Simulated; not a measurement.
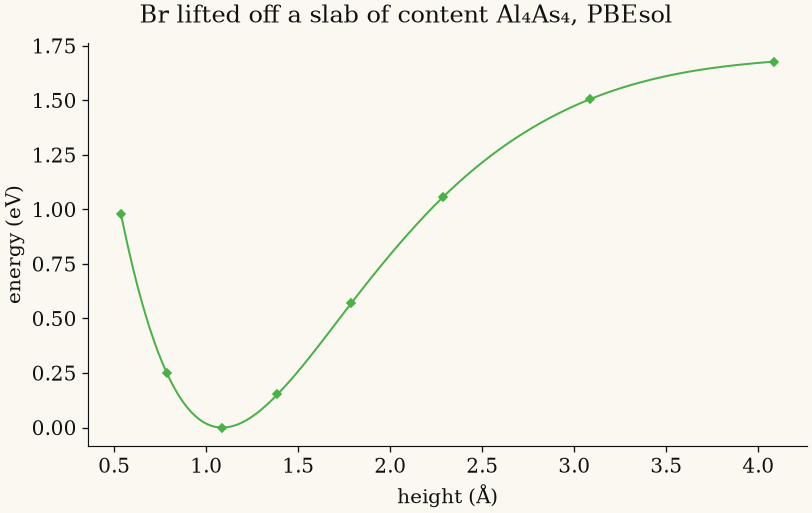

The figure shows the energy against height for Br lifted off a slab of content Al₄As₄.

Starting cell:
```xyz
9
Lattice="4.0125 0.0000 0.0000 0.0000 5.6746 0.0000 0.0000 0.0000 25.0188" Properties=species:S:1:pos:R:3 pbc="T T T"
Al    2.0063    2.8373    8.4999
As    0.0000    1.4186    8.4999
Al    0.0000    0.0000   10.5061
As    2.0063    4.2560   10.5061
Al    2.0063    2.8509   12.6030
As    0.0000    1.4463   12.5192
Al    0.0000   -0.4221   14.0335
As    2.0063    4.0813   14.7263
Br    4.0125    6.9186   15.8134
```

Computed with an electronic-structure code: energy and normal force of an adatom against its height over the highest atom of the given rigid slab, above the lowest point of a coarse grid of places, energies count from that point, plane waves with PAW datasets, Γ-centred k mesh. Level: PBEsol, collinear spin.

- wave cutoff: 420 eV
- k mesh: 7×5×1
- occupations: Gaussian
- smearing width: 0.05 eV
- boundary: dipole corrected
- adsorbate: Br

Question: At which height is the energy least?

Answer: The lowest computed point is at height 1.087 Å (0.000 eV).

Limits of the calculation: xc potential rough in thin density.

The computed values:

```json
{"height (Å)": "0.537", "energy (eV)": "0.978"}
{"height (Å)": "0.787", "energy (eV)": "0.248"}
{"height (Å)": "1.087", "energy (eV)": "0.000"}
{"height (Å)": "1.387", "energy (eV)": "0.152"}
{"height (Å)": "1.787", "energy (eV)": "0.569"}
{"height (Å)": "2.287", "energy (eV)": "1.057"}
{"height (Å)": "3.087", "energy (eV)": "1.506"}
{"height (Å)": "4.087", "energy (eV)": "1.678"}
```

Wall time of the runs with 9 atoms in the input: PBEsol single point (7 runs), 20 to 72 s each; PBEsol relaxation, 47 s. They ran on 4 threads of Intel Xeon 6975P-C (Granite Rapids). Launch command: `dft run input.yaml --threads 4 --pin off --max-ram 10240MiB --backend cpu --events-out ev --progress --plain --runs-dir out`. Each time covers all that its run computed. The hosts were shared, so the times are rough. The program was a development build.
